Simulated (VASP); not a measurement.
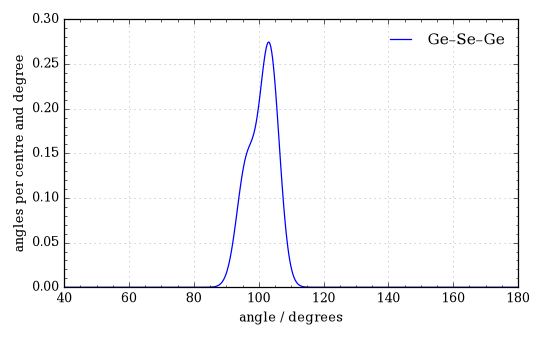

Bond-angle distributions computed from the structure of GeSe; each angle is a Gaussian of σ = 3.0°. Bonds counted: Ge–Se up to 2.93 Å. Structure used: the end point of a relaxation with VASP Kohn-Sham DFT of a periodic cell, PBE, VASP PAW PBE potentials, minimal in VASP 6.6.1.

**Give the groups of angles for each curve.**

Ge–Se–Ge: 96–103° (3 per centre)

The structure has space group Pnma (No. 62); other forms of this composition would give other results.

The PBE cell relaxation behind this (8 atoms in its input) took 12 min on one MPI rank of Intel Xeon Platinum 8488C (Sapphire Rapids). The command was `mpirun -np 1 vasp_std > vasp.out`. The host was shared with other jobs.
